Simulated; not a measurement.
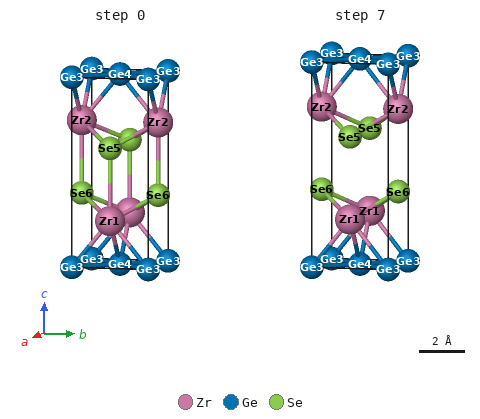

The structure of solid ZrGeSe (set up in P4/nmm) before (left) and after (right) a relaxation, at one scale.

A ball-and-stick model of the cell of the calculation, seen slightly off an axis.

Case: biaxial strain in the a-b plane of -4.5 %; c and atoms relaxed.

All numbers below come from an electronic-structure code, DFT r2SCAN, scalar-relativistic, plane waves, PAW.

The input:
```yaml
crystal:
  lattice:
    - [3.5512203252, 0.0, 0.0]
    - [0.0, 3.5512203252, 0.0]
    - [0.0, 0.0, 8.6011193312]
  atoms:
    - { symbol: Zr, position: [0.0, 0.5, 0.2490243897] }
    - { symbol: Zr, position: [0.5, 0.0, 0.7509756103] }
    - { symbol: Ge, position: [0.0, 0.0, 0.0] }
    - { symbol: Ge, position: [0.5, 0.5, 0.0] }
    - { symbol: Se, position: [0.0, 0.5, 0.6313337334] }
    - { symbol: Se, position: [0.5, 0.0, 0.3686662666] }
basis:
  ecutwfc: 500
kpoints:
  mp_grid: { grid: [10, 10, 4] }
hamiltonian:
  xc: r2scan
scf:
  occupations: { method: gaussian, width: 0.1 }
output:
  forces: true
  stress: true
  eigenvalues: true
relax:
  adjacent_minimum: "off"
  f_tol: 0.008
  max_steps: 40
  cell: { stress_tol: 0.015, fix: [a, b, gamma] }
```

Launched with:
```bash
dft run input.yaml --threads 1 --pin off --max-ram 2560MiB --backend cpu --events-out ev --progress --plain --runs-dir out
```

> Describe what moved and what it gained.

The run was cut off at its time limit before it had confirmed the relaxation, so the last structure need not be the relaxed one. After 7 geometry steps the energy has fallen by 21.0 meV per atom. The largest force component goes from 0.48 to 0.00033 eV/Å. Pressure: 11.50 GPa at the start and 4.75 GPa at the end. The largest moves relative to the cell, 0.099 Å, are those of Zr1 and Zr2. Zr2 goes along +c. By element the largest moves are Zr 0.099 Å, Se 0.091 Å. Ge stays in place. The volume changes by +8.0 %, with a = b unchanged at 3.551 Å, c 8.601 → 9.288 Å (+8.0 %). Among the contacts that change: Zr1–Se5 3.288 → 3.741 Å, Zr1–Ge3 2.782 → 2.838 Å, Zr1–Se6 2.714 → 2.749 Å. Bond angles that change, for instance: Zr1–Se6–Zr1 135.4° → 132.0°. The space group stays P4/nmm (No. 129). The run took 7.2 min on 1 thread of Arm Neoverse V1, with other jobs on the host, peak memory 0.79 GiB.
